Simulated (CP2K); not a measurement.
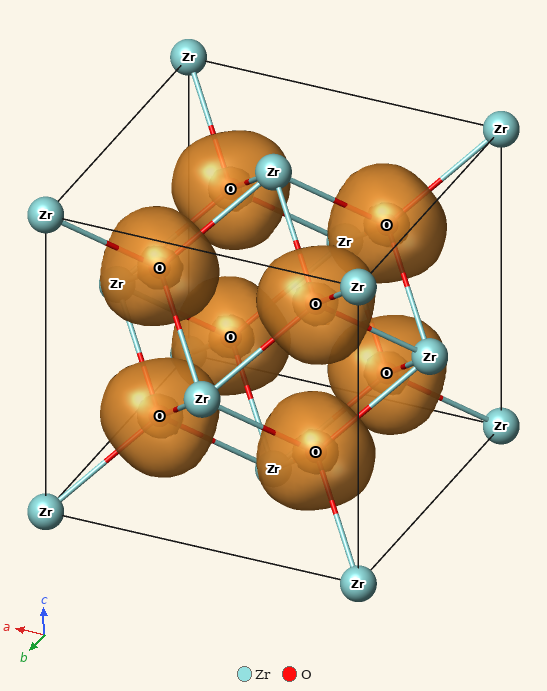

Figure 1: ZrO$_{2}$. Isosurface of the electron localisation function at 0.65 (orange), seen at an oblique angle. Core shells and regions of very low density are left out. Sticks mark near contacts.

Space group Fm-3m; a structure from a database of computed crystals, not necessarily the ambient phase; computed pressure about 6 GPa in this cell.

Computed with CP2K, Kohn-Sham DFT of a periodic cell, PBE, GTH-PBE with UZH-TZVP basis.

```
CELL_PARAMETERS angstrom
3.59928 2.07804 -2.93880
0.00000 4.15609 2.93880
3.59928 -2.07804 2.93880
ATOMIC_POSITIONS crystal
Zr 0.00000 0.00000 0.00000
Zr 0.00000 0.50000 0.50000
Zr 0.50000 0.50000 0.00000
Zr 0.50000 0.00000 0.50000
O 0.25000 0.75000 0.25000
O 0.25000 0.25000 0.75000
O 0.75000 0.25000 0.25000
O 0.75000 0.75000 0.75000
O 0.25000 0.25000 0.25000
O 0.25000 0.75000 0.75000
O 0.75000 0.75000 0.25000
O 0.75000 0.25000 0.75000
```

**Where are the electrons localised?**

The ELF exceeds this value in eight regions wrapped around O (the valence shell of each), counted in one cell of 12 atoms. Regions shared between cells count once. Profiles from the grid: Zr–O (2.20 Å): the ELF peaks at about 0.85 in the valence shell of O, 0.6 Å from its nucleus, and drops to about 0.20 between the two atoms (no localised pair shows between them).

**Does the calculation give a band gap?**

It is gapped, with a Kohn–Sham gap of 3.5 eV on the k-point mesh, an upper bound to the gap of this method.

Time and hardware: the PBE single point behind this (3 atoms in its input) took 2.2 min of wall time on one thread of Arm Neoverse V2. Command: `OMP_NUM_THREADS=1 cp2k.psmp -i zro2_scf.inp -o zro2_scf.out`. The host was shared, so the time is rough.
